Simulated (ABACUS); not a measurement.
## Rh: 7 runs along one coordinate

System: Rh (1 atom in the cell).
Method: Kohn-Sham DFT of a periodic cell, PBE, PseudoDojo NC SR 0.4.1 PBE standard, no spin polarisation (ABACUS 3.10.1).

The 7 runs differ only in the geometry, by an even scaling of the cell at fixed fractional positions. The structure derives from an entry of the Crystallography Open Database.

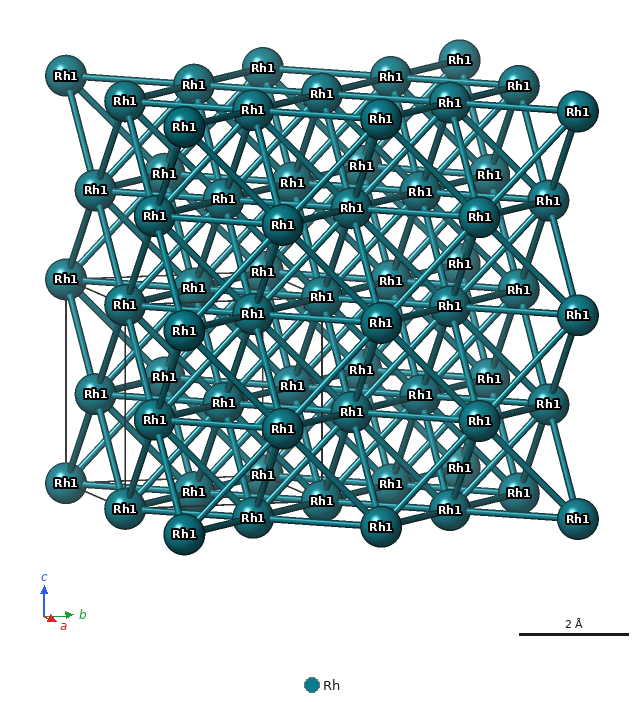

Figure 1. The structure of run 4 (ball-and-stick view of the cell 4 times as large as that of the calculation, set on its symmetry axes, repeated 2 × 2 × 2, seen slightly off an axis; atoms are numbered from 1 in the order of the input).

**The input of run 4**
```
INPUT_PARAMETERS
suffix              Rh
calculation         scf
basis_type          pw
pseudo_dir          ./
symmetry            1
dft_functional      pbe
ecutwfc             89
pseudo_rcut         10
nspin               1
nbands              13
ks_solver           dav
smearing_method     fd
smearing_sigma      0.00367493
scf_thr             1e-08
scf_nmax            100
mixing_type         broyden
mixing_beta         0.7
cal_force           1
cal_stress          1
kpar                4
```

**File STRU of run 4**
```
ATOMIC_SPECIES
Rh 102.9055 Rh.upf

LATTICE_CONSTANT
1.8897261246

LATTICE_VECTORS
0.0000000000 1.8978500000 1.8978500000
1.8978500000 0.0000000000 1.8978500000
1.8978500000 1.8978500000 0.0000000000

ATOMIC_POSITIONS
Direct

Rh
0.0
1
0.0000000000 0.0000000000 0.0000000000 1 1 1
```

**File KPT of run 4**
```
K_POINTS
0
Gamma
12 12 12 0 0 0
```

Command:
```bash
OMP_NUM_THREADS=1 mpirun -np 4 abacus > log
```

Lattice vectors (Å) and fractional positions of run 4:
```
   0.000000    1.897850    1.897850
   1.897850    0.000000    1.897850
   1.897850    1.897850    0.000000
Rh  0.000000  0.000000  0.000000
```

Run 3 differs from it as follows:
```diff
-0.0000000000 1.8978500000 1.8978500000
-1.8978500000 0.0000000000 1.8978500000
-1.8978500000 1.8978500000 0.0000000000
+0.0000000000 1.8851123679 1.8851123679
+1.8851123679 0.0000000000 1.8851123679
+1.8851123679 1.8851123679 0.0000000000
```

**Results, with one run withheld**

| run | volume per atom (Å³) | free energy per atom, from the lowest run given (meV) | pressure (GPa) |
| --- | --- | --- | --- |
| 1 | 12.851 | 100.06 | 29.17 |
| 2 | 13.125 | 57.08 | 21.14 |
| 3 | 13.398 | ? | ? |
| 4 | 13.671 | 8.43 | 7.70 |
| 5 | 13.945 | 0.00 | 2.10 |
| 6 | 14.218 | 0.58 | −2.86 |
| 7 | 14.492 | 9.16 | −7.24 |

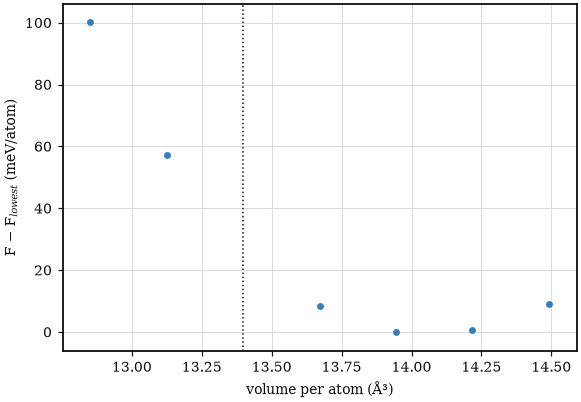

Figure 2. Free energy per atom of the runs given; the dotted line marks run 3.

Fit the runs given and predict run 3.

A cubic polynomial in V^(−2/3) (the Birch–Murnaghan form), fitted to the 6 runs given, misses them by at most 0.04 meV per atom. With x = V^(−2/3) − 0.17469 Å⁻², it reads F = 7.2815 + 5342.9 x + 8.9046e+05 x² + 2.7083e+06 x³ (meV per atom). At run 3 it gives 27.06 meV per atom, and the run itself gives 27.02. The slope of the fit gives a pressure −dF/dV of 14.13 GPa there, and the run prints 14.02 GPa. The two needn't agree exactly: the fit is approximate, and the printed stress is taken on a finite basis. The fit has its minimum at 14.062 Å³ per atom, where V d²F/dV² gives 258 GPa: the bulk modulus at this level, since symmetry fixes the shape and the positions.

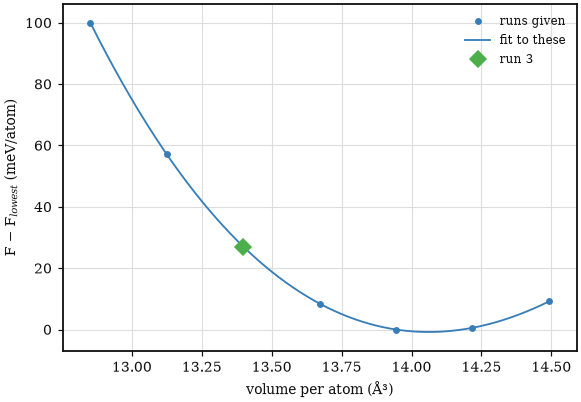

Figure 3. The fit and the withheld run.

**Some lines of the output (run 3)**
```
[...]
                          Volume (Bohr^3) = 90.4145
                             Volume (A^3) = 13.398
 E_Fermi        1.8097078320         24.6223382310
 E_Fermi        1.6811906394         22.8737721206
 E_Fermi        1.7274259415         23.5028356771
 E_Fermi        1.7224385157         23.4349782685
 E_Fermi        1.7227268294         23.4389009773
 E_KS(sigma->0) -234.5758396761      -3191.5680327289
 E_Fermi        1.7227608127         23.4393633443
 final etot is -3191.5720337 eV
 EFERMI = 23.439363344 eV
 TOTAL-PRESSURE: 140.203229 KBAR
 !FINAL_ETOT_IS -3191.5720337055890923 eV
```

Cost: 7 timed runs behind this (PBE equation of state) needed 4.2 to 8.2 s of wall time each (median 5 s), on 4 MPI ranks of Intel Xeon Platinum 8259CL (Skylake/Cascade Lake). The hosts were shared, so the times are rough.
